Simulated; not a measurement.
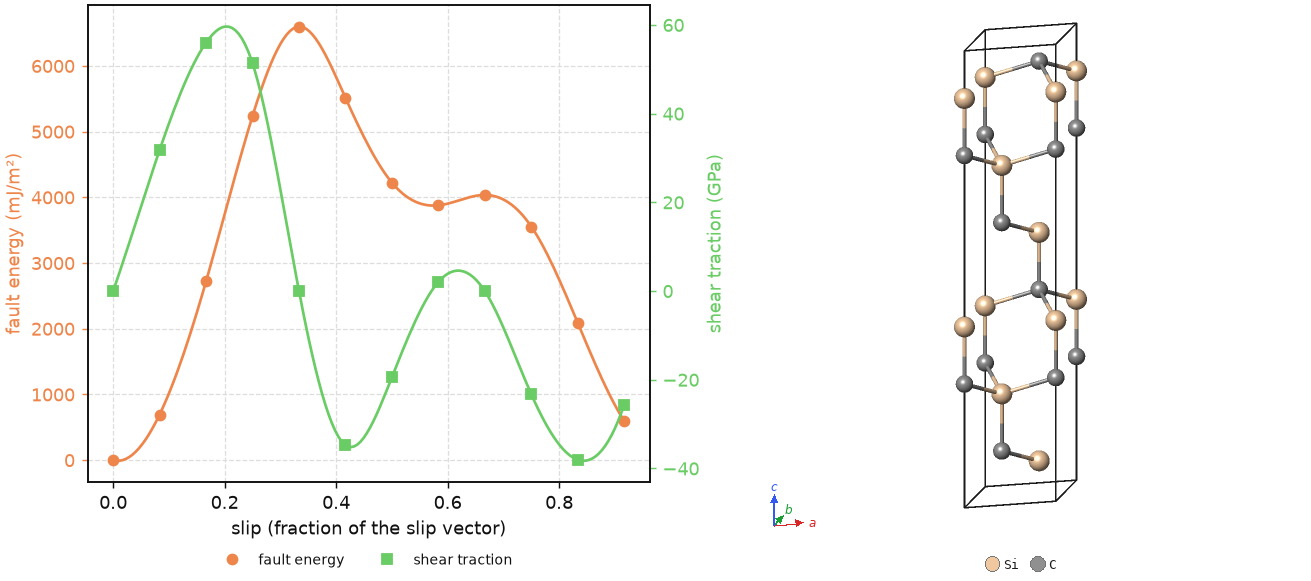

The plot gives the computed fault energy and shear traction against slip for SiC, space group F-43m (No. 216). The cell is drawn beside the plot.

The given structure:
```
CELL_PARAMETERS angstrom
2.17814 -2.17814 0.00000
2.17814 0.00000 -2.17814
8.71258 8.71258 8.71258
ATOMIC_POSITIONS crystal
Si 0.00000 0.00000 0.39580
Si 0.33333 0.33333 0.22913
Si 0.66667 0.66667 0.56247
Si 0.00000 0.00000 0.89580
Si 0.33333 0.33333 0.72913
Si 0.66667 0.66667 0.06247
C 0.66667 0.66667 0.43747
C 0.00000 0.00000 0.27080
C 0.33333 0.33333 0.60413
C 0.66667 0.66667 0.93747
C 0.00000 0.00000 0.77080
C 0.33333 0.33333 0.10413
```

How it was computed, with an electronic-structure code: rigid slide of a crystal across a plane by tilting cell vector c, one fault a cell, unrelaxed, by plane-wave density functional theory with PAW datasets, free energies less that of the undisturbed cell; scalar-relativistic. Level: r2SCAN, no spin polarisation.

wave cutoff 500 eV; k mesh 10×10×2; occupations Gaussian; smearing width 0.05 eV; k shift (0, 0, 0) (mesh steps); start relaxed; height of the cut 0 (fraction of cell vector c); slip vector (1, 1) (multiples of cell vectors a and b).

Q: How high is the barrier to slip, and is there a metastable fault?

A: The highest fault energy among the points, a lower bound to the barrier to rigid slip along this vector, is 6600 mJ/m² at slip 0.333; a local minimum of 3880 mJ/m² at slip 0.583 lies on this line, which needn't make it a metastable fault.

Q: How does the shear traction vary with slip?

A: It goes from 0.00 GPa at slip 0.0000 to −25.60 GPa at 0.9167, not monotonically, with a high of 56.02 GPa at 0.1667 and a low of −38.04 GPa at 0.8333.

Q: What does the calculation give for the spacing at cut?

A: 1.89 Å.

Timing: 12 of the runs behind this (r2SCAN single point; inputs of 12 atoms) took 9.2 to 31 s of wall time each (median 20 s), on 2 threads of virtual AMD Turin (Zen 5). Launch command: `dft run input.yaml --threads 2 --pin off --max-ram 5120MiB --backend cpu --events-out ev --progress --plain --runs-dir out`. The hosts were shared with other jobs. The program was a development build.
